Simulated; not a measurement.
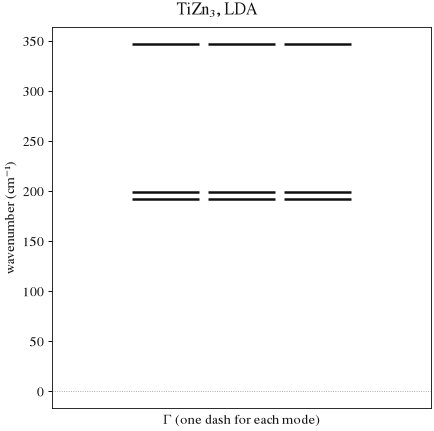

The figure shows the zone-centre optical phonon frequencies (the three acoustic modes are left out) for TiZn₃, space group Pm-3m (No. 221).

Starting cell:
```yaml
crystal:
  lattice:
    - [3.63114, 0.00000, 0.00000]
    - [0.00000, 3.63114, 0.00000]
    - [0.00000, 0.00000, 3.63114]
  atoms:
    - { symbol: Ti, position: [0.00000, 0.00000, 0.00000] }
    - { symbol: Zn, position: [0.00000, 0.50000, 0.50000] }
    - { symbol: Zn, position: [0.50000, 0.00000, 0.50000] }
    - { symbol: Zn, position: [0.50000, 0.50000, 0.00000] }
```

Method: harmonic phonon frequencies at the zone centre with atoms at rest in the given cell, without the long-range term of polar modes, the three translations left out, imaginary frequencies are negative; plane waves with PAW datasets, Γ-centred k mesh. Level: LDA, no spin polarisation.

wave cutoff 420 eV; k mesh 12×12×12; occupations Fermi–Dirac; smearing width 0.15 eV; pressure 25 GPa; phonon method linear response.

This calculation gives: highest mode 346.6 cm⁻¹ and lowest optical mode 192.4 cm⁻¹.

Now the cell is expanded by 13.0 % in volume, to 13.53 Å³/atom. Predict the effect.

The highest mode falls from 346.6 to 283.4 cm⁻¹ (−18 %) and the lowest optical mode falls from 192.4 to 153.9 cm⁻¹ (−20 %). The shift of the highest mode amounts to a Grüneisen parameter of 1.64.

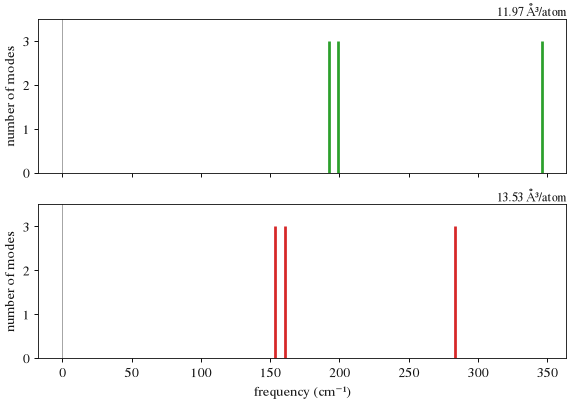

The two results together.

For both, limits of the calculation: metal sensitive to the k mesh.

Timing: of two timed runs behind this (LDA phonon), the shorter needed 3.8 min of wall time and the longer 4.7 min, on one thread of Arm Neoverse V1. Launch command: `dft run input.yaml --threads 1 --pin off --max-ram 3072MiB --backend cpu --events-out ev --progress --plain --runs-dir out`. The hosts were shared, and the program was a development build.
